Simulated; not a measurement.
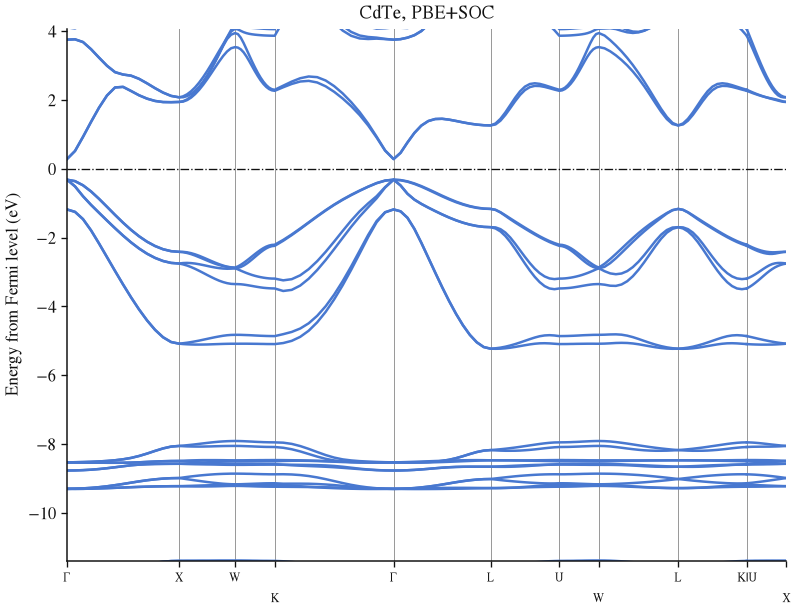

Band structure. Energies are counted from the Fermi level.

What lattice type does the k path imply?

A face-centred cubic lattice: the path Γ–X–W–K–Γ–L–U–W–L–K|U–X runs through the special points of its Brillouin zone.

Calculation on zincblende CdTe, space group F-43m, 2 atoms in the primitive cell; cubic a = 6.410 Å.

Method: PBE, built-in PAW, spin-orbit coupling, no magnetisation, 5×5×5 k mesh, 420 eV cutoff.

Metal, semiconductor or insulator, and what is the gap?

The material is gapped. The gap along this path is 0.60 eV and direct: both edges lie at Γ.

How far under the valence-band top at Γ does the next level lie, and what are the degeneracies?

The valence-band top at Γ is fourfold; a twofold level follows 0.86 eV lower.

What are the direct gaps at U, Γ and X?

The direct gaps are 4.47 eV at U, 0.60 eV at Γ and 4.35 eV at X.

How much do the top valence band and the lowest conduction band disperse along the path?

The top valence band spans 2.6 eV and the lowest conduction band 3.3 eV.

LDA, GGA and most meta-GGA functionals understate gaps. The cell is at 4 GPa in this functional.

The PBE band structure with spin-orbit coupling behind this (2 atoms in its input) took 31 s of wall time on 2 threads of Intel Xeon at 2.7 GHz, with a peak memory of 0.69 GiB. The command was `dft run input.yaml --threads 2 --pin off --max-ram 5632MiB --backend cpu --events-out ev --progress --plain --runs-dir out`. The host was shared, and the program was a development build.
